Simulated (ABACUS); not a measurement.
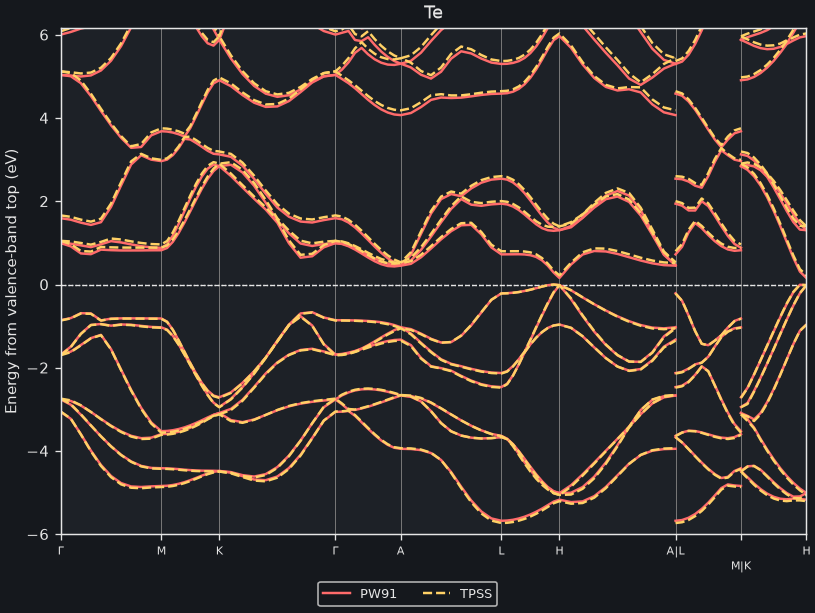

Band structures of Te, space group P3_121 (No. 152), 3 atoms in the cell (a = 4.454 Å, c = 5.924 Å (hexagonal axes)), by two methods on the same cell. Each is counted from its own valence-band top.

### What changes from one method to the other?

PW91 gives a gap of 0.16 eV along the path and TPSS gives a gap of 0.22 eV along the path. Over the top 3 filled bands the two differ by 0.01 eV on average.

Settings. PW91: PseudoDojo NC SR 0.4.1 PBE standard, no spin polarisation, no spin-orbit coupling, 1129 eV cutoff, Fermi-Dirac smearing of 0.05 eV (ABACUS). TPSS: SG15 ONCV 1.2 PBE, no spin polarisation, no spin-orbit coupling, 1306 eV cutoff, Fermi-Dirac smearing of 0.05 eV (ABACUS 3.10.1).

The density is read from an earlier self-consistent run, whose mesh may be coarse. The potentials were made for another functional. Spin-orbit coupling is left out, which matters for Te. LDA, GGA and most meta-GGA functionals understate gaps.

Of two timed runs behind this (inputs of 3 atoms), the shorter took 45 s of wall time and the longer 3.9 min, on 4 MPI ranks of AMD EPYC 7R13 (Zen 3) or Intel Xeon Platinum 8488C (Sapphire Rapids). Launch command: `OMP_NUM_THREADS=1 mpirun -np 4 abacus > log`. The hosts were shared with other jobs.
